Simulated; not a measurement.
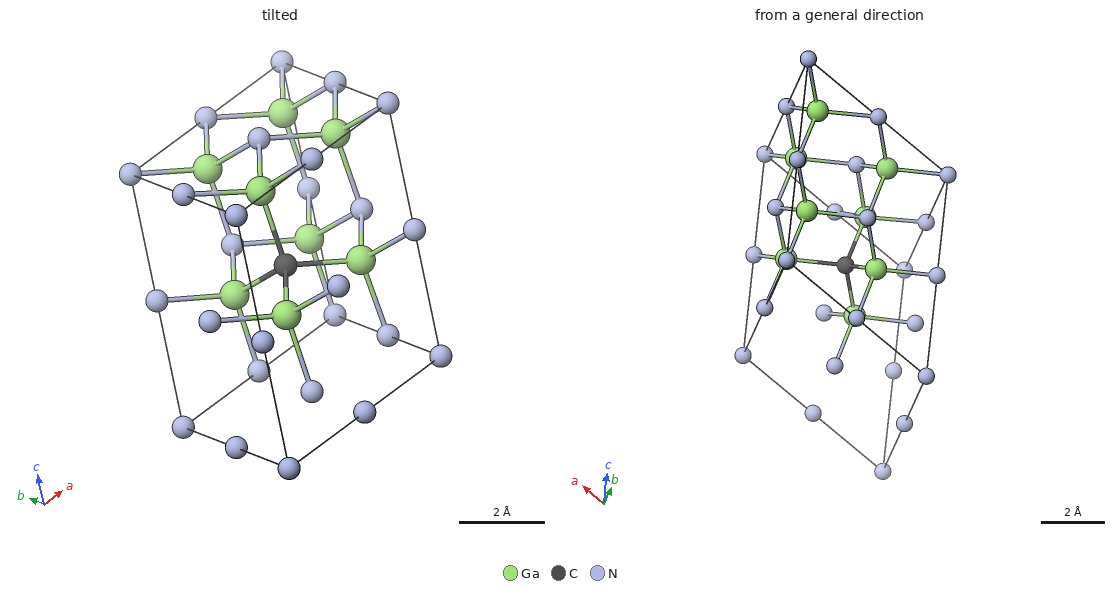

The figure gives a ball-and-stick picture of the atoms, viewed slightly off an axis and from a general direction. Thin lines show the supercell, with boundary atoms drawn in all their periodic places. The host is GaN, in a cell of 16 sites, and the cell carries a charge of -1.

**What kind of defect was put in?**

Carbon on a nitrogen site (a substitutional impurity). It is bonded to four Ga in a tetrahedral arrangement at about 1.9 Å.

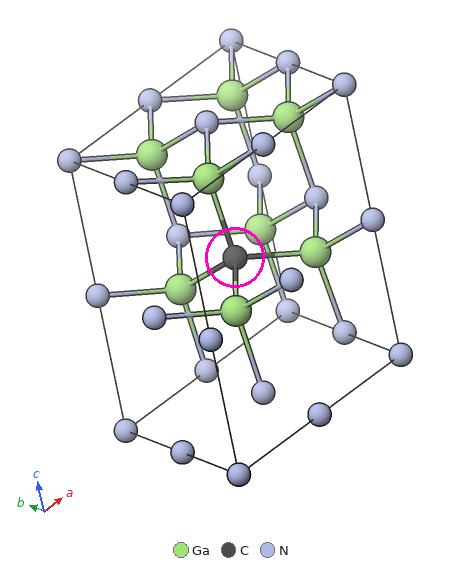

The same cell with a ring at the defect's site.

The atoms were relaxed in the host's cell with DFT PBE, scalar-relativistic, plane waves, PAW.

Time and hardware: a run of the PBE relaxation behind this (16 atoms in its input) needed 9.2 s on 4 threads of Arm Neoverse V2, with a peak memory of 0.6 GiB. The machine was shared, so the time is rough. The program was a development build.
